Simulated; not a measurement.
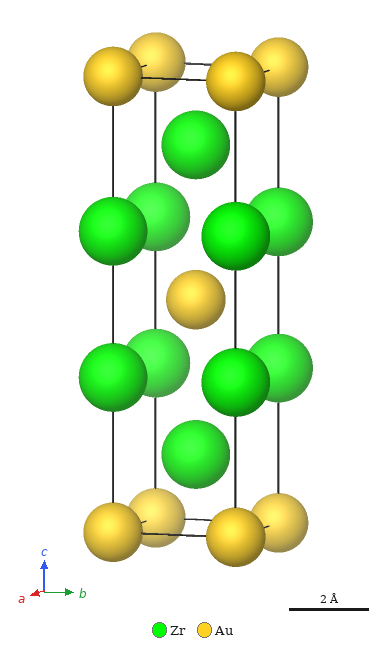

An orthographic spheres-only view of the structure, slightly off an axis. Atoms at the boundary of the conventional unit cell (the box) are drawn once for each face, edge or corner they touch.

Zr$_{2}$Au, space group I4/mmm (No. 139), a = 3.309 Å, b = 3.309 Å, c = 11.685 Å, α = 90.00°, β = 90.00°, γ = 90.00°. It derives from a structure as deposited in the Crystallography Open Database. Earlier steps of the study may have refined or changed the cell and positions. The program was used for an electronic-structure calculation on it.

This one geometry was computed with an electronic-structure code (DFT, plane waves, PAW) at three levels of theory: r2SCAN, PBE and PBEsol.

Which level gives the highest pressure at this volume, and what does that say about its equilibrium volume?

Highest: PBE (0.0 GPa), which points to the largest equilibrium volume. Lowest, with the smallest volume: PBEsol (-4.8 GPa). Levels within 0.5 GPa of each other can't be told apart.

How does the band gap change with the level of theory?

All levels give a metal.

Collect the results in a table.

| level | cutoff (eV) | k-mesh of the run's cell | gap (eV) | pressure (GPa) |
| --- | --- | --- | --- | --- |
| r2SCAN | 500 | 18×18×18 | metal | -1.1 |
| PBE | 420 | 18×18×18 | metal | 0.0 |
| PBEsol | 420 | 18×18×18 | metal | -4.8 |

Gaps are taken on the k-mesh, the band path or extra points of each run.

Wall times with 3 atoms in the input: PBEsol single point, 2.4 min; PBE single point, 2.5 min; r2SCAN single point, 4.9 min. They ran on one thread of Arm Neoverse V2. Launch command: `dft run input.yaml --threads 1 --pin off --max-ram 2560MiB --backend cpu --events-out ev --progress --plain --runs-dir out`. The times give a sense of scale, and aren't a controlled comparison. The hosts were shared with other jobs. The program was a development build.
